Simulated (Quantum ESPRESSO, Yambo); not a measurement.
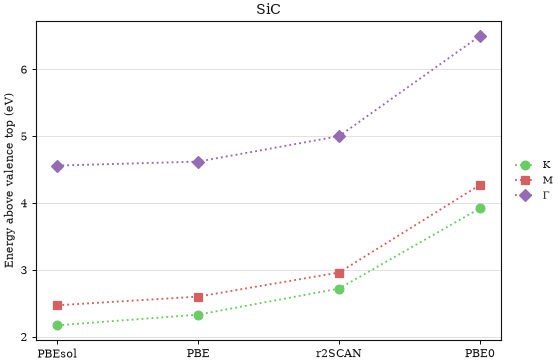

Lowest conduction level at each named k point, counted from the valence-band top at Γ, by several methods on one cell of wurtzite SiC, space group P6_3mc (No. 186), 4 atoms in the cell; a = 3.076 Å, c = 5.048 Å (hexagonal axes). All runs are without spin-orbit coupling and carry no moments.

```
method           program  K (eV)  M (eV)  Γ (eV)
PBEsol  Quantum ESPRESSO    2.17    2.47    4.56
   PBE  Quantum ESPRESSO    2.33    2.60    4.62
r2SCAN  Quantum ESPRESSO    2.72    2.96    5.00
  PBE0  Quantum ESPRESSO    3.92    4.27    6.50
```

### One method is left out: G0W0@PBE. Predict its row. It was run as: PBE, SG15 PBE 1.2, 6×6×4 k mesh, 952 eV cutoff, fixed occupations (Yambo 5.3.0), G0W0 with frequency dependence of W plasmon pole, bands in the response 58, bands in the self-energy 58, cutoff of the response matrix 8 Ry and cutoff of exchange and Vxc 70 Ry.

It starts from PBE, whose row gives 2.33 eV at K in another program. G0W0@PBE gives 2.84 eV at K, 3.21 eV at M and 5.46 eV at Γ, which is +0.51 eV from PBE at K.

### How do the methods rank at K?

From low to high: PBEsol 2.17, PBE 2.33, r2SCAN 2.72, G0W0@PBE 2.84, PBE0 3.92 eV. Too close to rank are r2SCAN against G0W0@PBE (different programs, meshes and cutoffs).

### Do the methods agree on which of these conduction levels is lowest?

Yes: all put it at K.

Settings. PBEsol: PseudoDojo 0.4.1 SR PBEsol standard, 12×12×8 k mesh, 1116 eV cutoff, fixed occupations (Quantum ESPRESSO). PBE: PseudoDojo 0.4.1 SR PBE standard, 18×18×10 k mesh, 1116 eV cutoff, fixed occupations (Quantum ESPRESSO 7.5). r2SCAN: SG15 PBE 1.2, 6×6×3 k mesh, 1197 eV cutoff, Fermi-Dirac smearing of 0.05 eV (Quantum ESPRESSO 7.5). PBE0: SG15 PBE 1.2, 6×6×4 k mesh, 1197 eV cutoff, fixed occupations (Quantum ESPRESSO).

These are five of the 41 methods that were run on this cell. Runs that lie over 0.07 eV from the median of the programs for their method weren't drawn. The runs come from different programs and meshes, which adds differences of its own. LDA, GGA and most meta-GGA functionals understate gaps. r2SCAN and PBE0: the potentials were made for another functional. G0W0@PBE: the screening block or the number of bands is too small for a converged GW gap. G0W0@PBE: the k mesh is thin for GW. PBE0: the k mesh is thin for exact exchange. The GW values are at finite bands, cutoffs and mesh, short of the basis limit.

Wall times with 4 atoms in the input: r2SCAN single point in Quantum ESPRESSO, 21 s on 4 MPI ranks; PBEsol single point in Quantum ESPRESSO, 6.1 min on one thread; PBE single point in Quantum ESPRESSO, 9.4 min on one thread; PBE0 single point in Quantum ESPRESSO, 18 min on 4 MPI ranks. They ran on various Arm Neoverse and Intel Xeon processors. This isn't a like-for-like benchmark. The hosts were shared with other jobs, which can slow a run.
